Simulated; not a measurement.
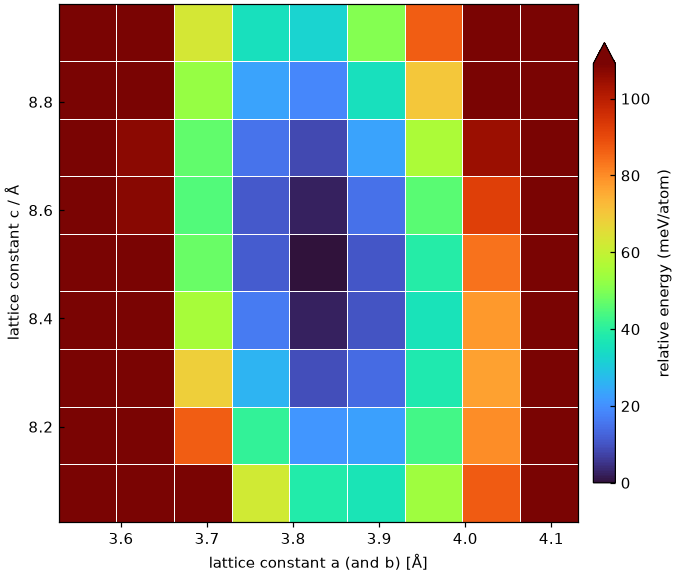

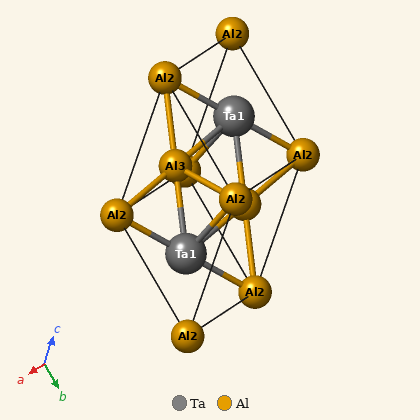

Energy landscape of TaAl3 (I4/mmm, No. 139; 4 atoms in the cell). The energy is mapped over the lattice constants a and c of the conventional cell. First axis: lattice constant a (and b). Second axis: lattice constant c. Nothing is relaxed (symmetry fixes all fractional coordinates). Grid: 9 × 9 points. All energies are given in meV/atom relative to the lowest grid point. These are results of an electronic-structure code, DFT PBEsol, scalar-relativistic, plane waves, PAW, not measurements. Settings: cutoff 420 eV, k-mesh 14×14×14, gaussian smearing 0.15 eV, no spin polarisation.

In the figure: one coloured cell a grid point, one colour for all values above the top of the scale. The second picture is the structure at the lowest point

Q: Where are the wells?

A: The lowest grid point is at lattice constant a (and b) = 3.829 Å, lattice constant c = 8.503 Å. It is the only kind of minimum in the scanned range. The highest grid point, lattice constant a (and b) = 3.561 Å, lattice constant c = 8.078 Å, lies 302 meV/atom above the lowest. Round the minimum the valley is somewhat tilted: raising lattice constant a (and b) shifts the best value of lattice constant c downwards (coupling k₁₂/√(k₁₁k₂₂) about 0.3).

Grid values (meV/atom):

| lattice constant c ↓, lattice constant a (and b) → | 3.561 | 3.628 | 3.695 | 3.762 | 3.829 | 3.896 | 3.963 | 4.030 | 4.097 |
| --- | --- | --- | --- | --- | --- | --- | --- | --- | --- |
| 8.928 | 207 | 119 | 63 | 35 | 32 | 50 | 87 | 139 | 204 |
| 8.822 | 201 | 111 | 53 | 23 | 19 | 35 | 70 | 120 | 184 |
| 8.716 | 200 | 107 | 47 | 15 | 8 | 23 | 56 | 105 | 167 |
| 8.609 | 203 | 107 | 45 | 11 | 2 | 15 | 46 | 92 | 152 |
| 8.503 | 211 | 113 | 48 | 11 | 0 | 10 | 39 | 84 | 142 |
| 8.397 | 225 | 123 | 55 | 16 | 2 | 10 | 36 | 78 | 134 |
| 8.290 | 244 | 139 | 68 | 26 | 9 | 14 | 38 | 77 | 130 |
| 8.184 | 270 | 162 | 87 | 41 | 21 | 23 | 43 | 80 | 130 |
| 8.078 | 302 | 190 | 111 | 62 | 38 | 37 | 54 | 87 | 134 |

Each point was launched as `dft run input.yaml --threads 2 --pin off --max-ram 4096MiB --backend cpu --events-out ev --progress --plain --runs-dir out`. The whole map (81 points run) took 8.4 min on 2 threads of Arm Neoverse V2, on a shared host.
